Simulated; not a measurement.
# What a change does: single-point calculation on HfSi31

System: HfSi31 (defect cell, 32 atoms in the cell, total charge +1).
Method of the first run: DFT PBE, scalar-relativistic, plane waves, PAW, spin-polarised.

The structure derives from an entry of the Crystallography Open Database. Text and figures count atoms from 1; the logs count them from 0 in places.

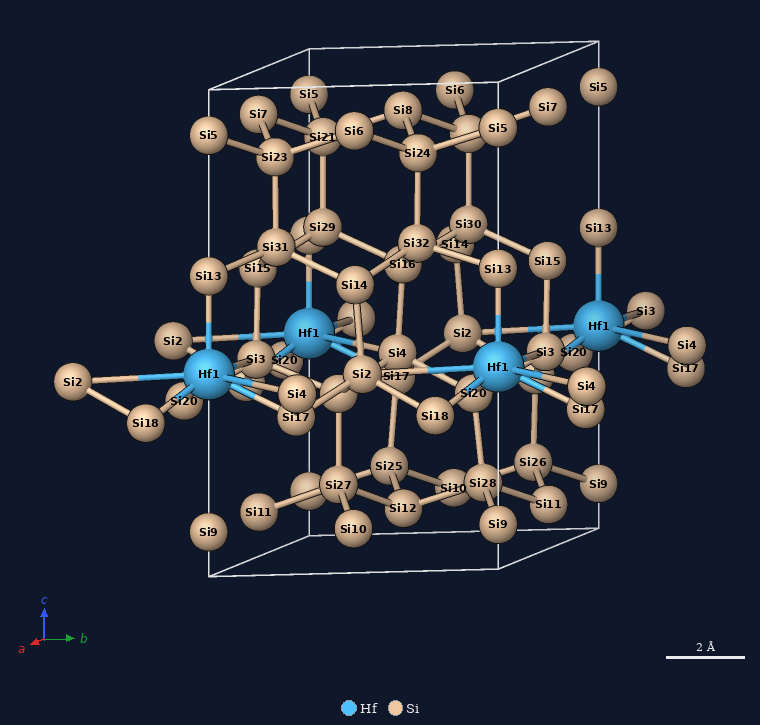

The input geometry (ball-and-stick view of the cell of the calculation, seen slightly off an axis; bonded neighbours outside the cell are drawn too; atoms are numbered from 1 in the order of the input). An atom can appear more than once, as a periodic image.

Input file, the first run:
```yaml
crystal:
  lattice:
    - [7.5896, 0.0, 0.0]
    - [-3.7948, 6.572786, 0.0]
    - [0.0, 0.0, 12.7099]
  atoms:
    - { symbol: Hf, position: [-0.0002528237, -0.0005283688, 0.4159672399], spin: 0.2 }
    - { symbol: Si, position: [-0.0007070474, 0.5300597108, 0.4074723921] }
    - { symbol: Si, position: [0.5317675452, 0.000579835, 0.4074362578] }
    - { symbol: Si, position: [0.46985581, 0.4681697539, 0.407455777] }
    - { symbol: Si, position: [9.56725e-05, -0.0004942723, 0.9064068534] }
    - { symbol: Si, position: [0.0002192925, 0.5029533604, 0.9077261871] }
    - { symbol: Si, position: [0.5032979602, -0.0004884389, 0.9076413873] }
    - { symbol: Si, position: [0.4965943409, 0.4962180878, 0.9076433729] }
    - { symbol: Si, position: [4.13361e-05, -0.0004995344, 0.0917178104] }
    - { symbol: Si, position: [-0.0006511936, 0.4993428925, 0.0908235046] }
    - { symbol: Si, position: [0.5004612312, 0.0003297938, 0.0907361806] }
    - { symbol: Si, position: [0.5001782711, 0.498909578, 0.0907331978] }
    - { symbol: Si, position: [6.42881e-05, -0.0004661086, 0.6172804914], spin: 0.2 }
    - { symbol: Si, position: [0.0015154838, 0.505649867, 0.5919593735] }
    - { symbol: Si, position: [0.5049643298, -0.0018285972, 0.5919248861] }
    - { symbol: Si, position: [0.4941227804, 0.4949017821, 0.5919270837] }
    - { symbol: Si, position: [0.1460260971, 0.352259124, 0.3348223394], spin: 0.2 }
    - { symbol: Si, position: [0.2071371164, 0.8540396175, 0.3349046769], spin: 0.2 }
    - { symbol: Si, position: [0.66695607, 0.3329396474, 0.3429838057] }
    - { symbol: Si, position: [0.6473014855, 0.7924872038, 0.3345541027], spin: 0.2 }
    - { symbol: Si, position: [0.3365031264, 0.1641204634, 0.8452805785] }
    - { symbol: Si, position: [0.3334033967, 0.6662573157, 0.8436983759] }
    - { symbol: Si, position: [0.8355449497, 0.1714801292, 0.8454716939] }
    - { symbol: Si, position: [0.8280984403, 0.6629837352, 0.845441696] }
    - { symbol: Si, position: [0.1674395043, 0.3351237591, 0.1523569319] }
    - { symbol: Si, position: [0.1682360351, 0.8321102721, 0.1524236268] }
    - { symbol: Si, position: [0.6667476851, 0.3328940658, 0.1560911755] }
    - { symbol: Si, position: [0.6642855704, 0.8313016621, 0.1521401309] }
    - { symbol: Si, position: [0.341044529, 0.1654327723, 0.6599789229] }
    - { symbol: Si, position: [0.3334844396, 0.666224337, 0.6571459772] }
    - { symbol: Si, position: [0.8342862418, 0.1746200598, 0.660184213] }
    - { symbol: Si, position: [0.8251509659, 0.65865483, 0.66014928] }
magnetization:
  spin_polarized: true
total_charge: 1
basis:
  ecutwfc: 420
  fft_grid_basis: typed
kpoints:
  mp_grid: { grid: [3, 3, 1] }
hamiltonian:
  xc: pbe
  pseudopotentials: { kind: paw }
scf:
  occupations: { method: gaussian, width: 0.05 }
output:
  forces: true
  stress: false
  eigenvalues: true
  bader: true
  write_density: true
  volumetric_format: npy
  populations: true
```

Launched with:
```bash
dft run input.yaml --threads 4 --pin off --max-ram 10240MiB --backend cpu --events-out ev --progress --plain --runs-dir out
```

Hardware: 4 threads of Arm Neoverse V2, 24 GiB of memory available, shared host.

Output, shortened to warnings, some set-up lines, iterations and results (the first run):
```
Basis set: ecut = 420 eV, 12427 PW (Γ), exchange–correlation on 108×108×180 points (8 copies of the dense FFT grid, shifted against one another)
Symmetry: 1 space group operations
k-points: 5 of 9 (time reversal used)
Initial density: superposition of atomic densities (chi_scale 0.1, normalization cell, long waves kept (reshape's long-wave potential 0.53 eV rms))
[...]
SCF iter   1: F=—  HF=-35434.455368 eV  |F-HF|=—  |Δ(HF+E_count)|=         —  Δρ=3.03e-2 (↑3.03e-2 ↓2.94e-2)  dr2=1.00e2  dr2_m=1.55e-2  M=0.602 μB ∫|m|=0.620 μB  β_m=0.30  …
SCF iter   2: F=—  HF=-35435.379517 eV  |F-HF|=—  |Δ(HF+E_count)|=   9.24e-1  Δρ=2.14e-2 (↑2.07e-2 ↓2.14e-2)  dr2=5.49e1  dr2_m=5.97e-3  M=0.310 μB ∫|m|=0.350 μB  β_m=0.59  …
SCF iter   3: F=—  HF=-35435.157339 eV  |F-HF|=—  |Δ(HF+E_count)|=   2.22e-1  Δρ=6.68e-3 (↑6.68e-3 ↓6.45e-3)  dr2=2.49e0  dr2_m=1.46e-3  M=0.186 μB ∫|m|=0.198 μB  β_m=0.52  …
SCF iter   4: F=—  HF=-35434.396038 eV  |F-HF|=—  |Δ(HF+E_count)|=   7.61e-1  Δρ=3.86e-3 (↑3.86e-3 ↓3.74e-3)  dr2=7.42e-1  dr2_m=7.46e-4  M=0.212 μB ∫|m|=0.219 μB  β_m=0.76  …
SCF iter   5: F=—  HF=-35434.847882 eV  |F-HF|=—  |Δ(HF+E_count)|=   4.52e-1  Δρ=1.20e-3 (↑1.20e-3 ↓9.79e-4)  dr2=7.02e-2  dr2_m=4.26e-4  M=0.354 μB ∫|m|=0.362 μB  β_m=0.76  …
[... 6 lines ...]
SCF iter  12: F=—  HF=-35434.858618 eV  |F-HF|=—  |Δ(HF+E_count)|=   1.28e-6  Δρ=3.26e-6 (↑2.23e-6 ↓3.26e-6)  dr2=3.68e-7  dr2_m=3.27e-8  M=0.517 μB ∫|m|=0.544 μB  β_m=0.96  …
SCF iter  13: F=—  HF=-35434.858618 eV  |F-HF|=—  |Δ(HF+E_count)|=   7.23e-8  Δρ=1.14e-6 (↑9.93e-7 ↓1.14e-6)  dr2=1.72e-8  dr2_m=5.36e-9  M=0.517 μB ∫|m|=0.544 μB  β_m=0.96  …
SCF iter  14: F=—  HF=-35434.858618 eV  |F-HF|=—  |Δ(HF+E_count)|=   1.42e-8  Δρ=2.87e-7 (↑2.87e-7 ↓2.70e-7)  dr2=1.12e-9  dr2_m=3.56e-10  M=0.517 μB ∫|m|=0.545 μB  β_m=0.93  …
SCF iter  15: F=-35434.858618 eV  HF=-35434.858618 eV  |F-HF|=1.75e-10  |Δ(HF+E_count)|=   1.06e-9  Δρ=7.12e-8 (↑6.14e-8 ↓7.12e-8)  dr2=2.57e-10  dr2_m=7.14e-12  M=0.517 μB …
SCF 1 converged in 15 iterations: F = -35434.858618 eV  dr2 = 2.57e-10
SCF converged after 15 iterations
Magnetization: 0.5172 μB (74.7586 up, 74.2414 down)
Absolute magnetization: 0.5465 μB (∫|ρ↑−ρ↓|, with the PAW one-centre terms)
Spin contamination: 0.0015 ħ² per cell (⟨S²⟩ above its minimum at these occupations)
Per-site moments (μB) at R_I (Å): [(0.08908655482395963, 1.0509950839663245), (0.006831166648447601, 0.9600353281705611), (0.00686534193727455, 0.9600679882532678), (0.006907152387617881, 0.9599834964847042), (0.0013390520635373588, 0.9667954924062583), (0.001652152008999827, 0.9561536523474239), …
Free energy (F): -35434.858618 eV
Harris-Foulkes:  -35434.858618 eV  (|F-HF|=1.75e-10)
Internal energy: -35434.849480 eV  (E = F + TS)
E sigma→0 (E₀):  -35434.854049 eV
Entropy (-TS):   -0.009138 eV (-0.286 meV/atom)
Fermi energy:    6.619670 eV
--- Per-component energies (eV) ---
  E_band       = -94.674934
  E_kinetic    = 1675.857430
  E_local      = -10473.631221  (includes V_loc(G=0)·N_el)
  E_nonlocal   = -436.090757
  E_hartree    = 4752.306836
  E_xc         = -2006.414465
  E_vxc        = -1709.280675  (∫ρ·V_xc dr)
  E_paw        = -22825.149321  (= ΣΔE_a)
  E_vpaw       = 1343.854740  (= ΣTr[D̂ρ^β])
  E_aug_tail   = 0.000182  (compensation charges beyond the density's cutoff)
  E_ewald      = -6121.728165
  E_smearing   = -0.009138  (= −TS)
  E_closure    = 0.000000  (closes the sum)
  E_deformation_potential = 13.265186  (in the stress; not in F)
  Σ components = -35434.858618   (vs F -35434.858618, Δ=0.00e0)
--- Forces (eV/Å), atoms counted from 1 ---
[...]
```

The input of the second run differs as follows (lines with − go, lines with + come):
```diff
-total_charge: 1
```

Predict how the results change.

The total energies belong to different systems, so their difference says nothing on which is more stable or more accurate. A gap of 0.45 eV opens on the mesh, where the first run has none. The net moment of the cell goes from 0.52 to 0.00 μB. The largest force goes from 0.351 to 0.021 eV/Å. A charged cell is computed with a uniform neutralising background, so its energy and pressure depend on the cell and aren't those of a real crystal. The SCF takes 12 iterations against 15.

Output, shortened to warnings, some set-up lines, iterations and results (the second run):
```
WARN: the starting moments were not kept: the SCF closed with an absolute magnetisation of 3.1e-6 μB, where they sum to 1 μB in size (5 sites). That is at most 0.1 of that sum. Measured as dr2_m measures the in/out step, that magnetisation stands 1.0e-13 eV from none, at or under the dr2_threshold of 1.0e-7 eV: it is no larger than a step whose dr2_m would equal this threshold. The system may …
Basis set: ecut = 420 eV, 12427 PW (Γ), exchange–correlation on 108×108×180 points (8 copies of the dense FFT grid, shifted against one another)
Symmetry: 1 space group operations
k-points: 5 of 9 (time reversal used)
Initial density: superposition of atomic densities (chi_scale 0.1, normalization cell, long waves kept (reshape's long-wave potential 0.53 eV rms))
[...]
SCF iter   1: F=—  HF=-35424.201941 eV  |F-HF|=—  |Δ(HF+E_count)|=         —  Δρ=2.62e-2 (↑2.52e-2 ↓2.62e-2)  dr2=4.66e1  dr2_m=1.42e-2  M=0.053 μB ∫|m|=0.181 μB  β_m=0.30  …
SCF iter   2: F=—  HF=-35424.943725 eV  |F-HF|=—  |Δ(HF+E_count)|=   7.42e-1  Δρ=1.83e-2 (↑1.77e-2 ↓1.83e-2)  dr2=1.10e1  dr2_m=7.65e-3  M=0.043 μB ∫|m|=0.155 μB  β_m=0.45  …
SCF iter   3: F=—  HF=-35427.449793 eV  |F-HF|=—  |Δ(HF+E_count)|=    2.51e0  Δρ=8.38e-3 (↑8.17e-3 ↓8.38e-3)  dr2=2.19e0  dr2_m=1.84e-3  M=0.000 μB ∫|m|=0.065 μB  β_m=0.58  …
SCF iter   4: F=—  HF=-35428.121427 eV  |F-HF|=—  |Δ(HF+E_count)|=   6.72e-1  Δρ=2.14e-3 (↑2.14e-3 ↓2.14e-3)  dr2=2.12e-1  dr2_m=2.50e-5  M=0.000 μB ∫|m|=0.017 μB  β_m=0.59  …
SCF iter   5: F=—  HF=-35428.100870 eV  |F-HF|=—  |Δ(HF+E_count)|=   2.06e-2  Δρ=8.07e-4 (↑8.07e-4 ↓7.99e-4)  dr2=2.53e-2  dr2_m=9.23e-6  M=-0.000 μB ∫|m|=0.007 μB  β_m=0.57  …
SCF iter   6: F=—  HF=-35428.112907 eV  |F-HF|=—  |Δ(HF+E_count)|=   1.20e-2  Δρ=4.37e-4 (↑4.34e-4 ↓4.37e-4)  dr2=5.69e-3  dr2_m=2.80e-6  M=-0.000 μB ∫|m|=0.003 μB  β_m=0.79  …
SCF iter   7: F=—  HF=-35428.124359 eV  |F-HF|=—  |Δ(HF+E_count)|=   1.15e-2  Δρ=1.22e-4 (↑1.22e-4 ↓1.19e-4)  dr2=6.94e-4  dr2_m=3.34e-7  M=-0.000 μB ∫|m|=0.001 μB  β_m=0.88  …
SCF iter   8: F=—  HF=-35428.124867 eV  |F-HF|=—  |Δ(HF+E_count)|=   5.08e-4  Δρ=3.43e-5 (↑3.43e-5 ↓3.37e-5)  dr2=1.27e-4  dr2_m=1.88e-8  M=-0.000 μB ∫|m|=0.000 μB  β_m=0.90  …
SCF iter   9: F=—  HF=-35428.124894 eV  |F-HF|=—  |Δ(HF+E_count)|=   2.65e-5  Δρ=1.08e-5 (↑1.05e-5 ↓1.08e-5)  dr2=1.00e-5  dr2_m=2.30e-9  M=0.000 μB ∫|m|=0.000 μB  β_m=0.95  …
SCF iter  10: F=—  HF=-35428.125209 eV  |F-HF|=—  |Δ(HF+E_count)|=   3.16e-4  Δρ=2.68e-6 (↑2.65e-6 ↓2.68e-6)  dr2=3.48e-7  dr2_m=3.87e-10  M=0.000 μB ∫|m|=0.000 μB  β_m=0.97  …
SCF iter  11: F=—  HF=-35428.125210 eV  |F-HF|=—  |Δ(HF+E_count)|=   1.74e-7  Δρ=9.50e-7 (↑9.50e-7 ↓9.46e-7)  dr2=6.91e-8  dr2_m=7.83e-12  M=0.000 μB ∫|m|=0.000 μB  β_m=0.99  …
SCF iter  12: F=-35428.125210 eV  HF=-35428.125210 eV  |F-HF|=7.57e-10  |Δ(HF+E_count)|=   3.58e-8  Δρ=3.47e-7 (↑3.47e-7 ↓3.42e-7)  dr2=6.69e-9  dr2_m=1.01e-12  M=0.000 μB …
SCF 1 converged in 12 iterations: F = -35428.125210 eV  dr2 = 6.69e-9
WARN: the starting moments were not kept: the SCF closed with an absolute magnetisation of 3.1e-6 μB, where they sum to 1 μB in size (5 sites). That is at most 0.1 of that sum. Measured as dr2_m measures the in/out step, that magnetisation stands 1.0e-13 eV from none, at or under the dr2_threshold …
SCF converged after 12 iterations
Magnetization: 0.0000 μB (75.0000 up, 75.0000 down)
Absolute magnetization: 0.0000 μB (∫|ρ↑−ρ↓|, with the PAW one-centre terms)
Spin contamination: 0.0000 ħ² per cell (⟨S²⟩ above its minimum at these occupations)
[...]
```

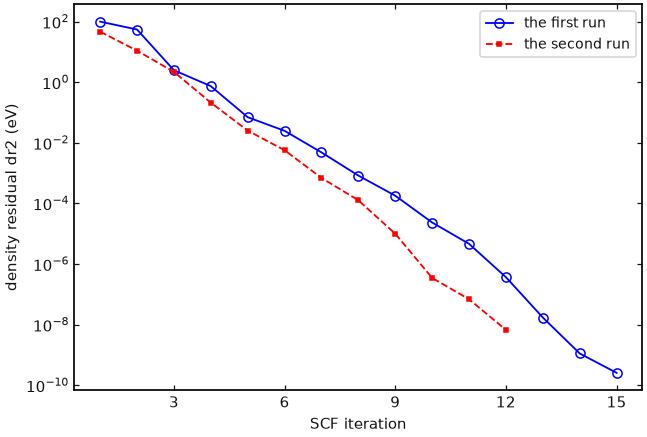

Convergence of the two runs: density residual dr2 against the SCF iteration. The first run takes 15 iterations in all, and the second run takes 12.

The two runs side by side:

| quantity | the first run | the second run |
| --- | --- | --- |
| outcome | converged | converged |
| free energy per atom (eV) | −1107.3393 | −1107.1289 |
| gap on the mesh (eV) | 0.00 | 0.45 |
| net moment of the cell (μB) | 0.52 | 0.00 |
| absolute moment of the cell (μB) | 0.55 | 0.00 |
| largest force (eV/Å) | 0.351 | 0.021 |
| SCF iterations | 15 | 12 |
| irreducible k-points | 5 | 5 |
| plane waves at Γ | 12427 | 12427 |
| wall time (shared host) | 2.7 min | 2.5 min |

For both runs: Spin–orbit coupling is left out, which matters for Hf. For the first run: The cell is charged and computed with a neutralising background, so its energy and pressure depend on the cell and aren't those of a real crystal. The k-point mesh may be coarse for a cell of this size, so the results may not be converged. For the second run: Warnings: starting moments were lost or changed.
